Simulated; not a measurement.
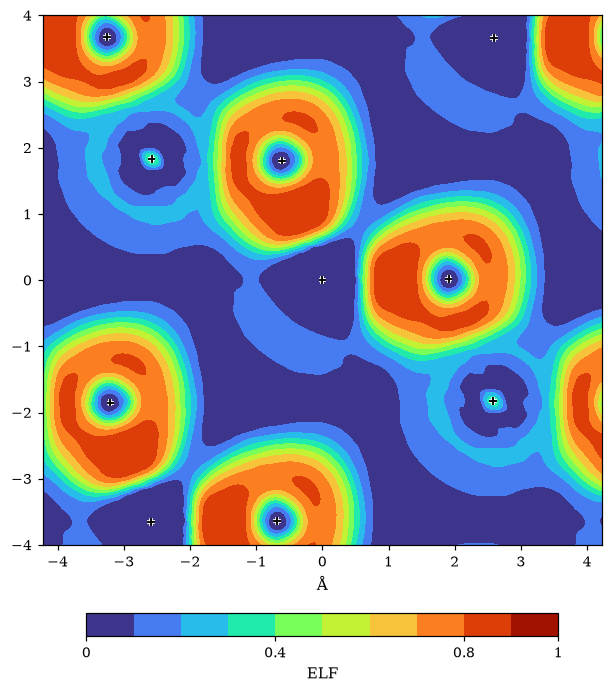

The electron localisation function on a plane through atoms (crosses mark nuclei in the plane).

Theory: DFT PBE, scalar-relativistic, plane waves, PAW.

Candidates:
A. BiTe, a = 4.84 Å, b = 4.84 Å, c = 9.94 Å, α = 90.00°, β = 90.00°, γ = 120.00°. Space group R-3m; a structure from a database of computed crystals, not necessarily the ambient phase; computed without spin polarisation.
B. AlGaN$_{2}$, a = 7.75 Å, b = 7.75 Å, c = 7.75 Å, α = 109.37°, β = 109.37°, γ = 109.68°. Space group P-4m2; a structure from a database of computed crystals, not necessarily the ambient phase.

> Which system is this?

Candidate B: AlGaN$_{2}$ on the (100) plane of the calculation cell, which holds Al, Ga and N. Al–N (1.91 Å): the ELF peaks at about 0.90 between the atoms; a polar covalent bond. Ga–N (1.97 Å): the ELF peaks at about 0.85 in the valence shell of N, 0.7 Å from its nucleus, and is about 0.45 at the midpoint.

Wall times: PBE single point (32 atoms), 12 s on 4 threads of Arm Neoverse N1; PBE cell relaxation (2 atoms), 23 s on one thread of Intel Xeon 6975P-C (Granite Rapids). The times give a sense of scale, and aren't a controlled comparison. The hosts were shared, and the program was a development build.
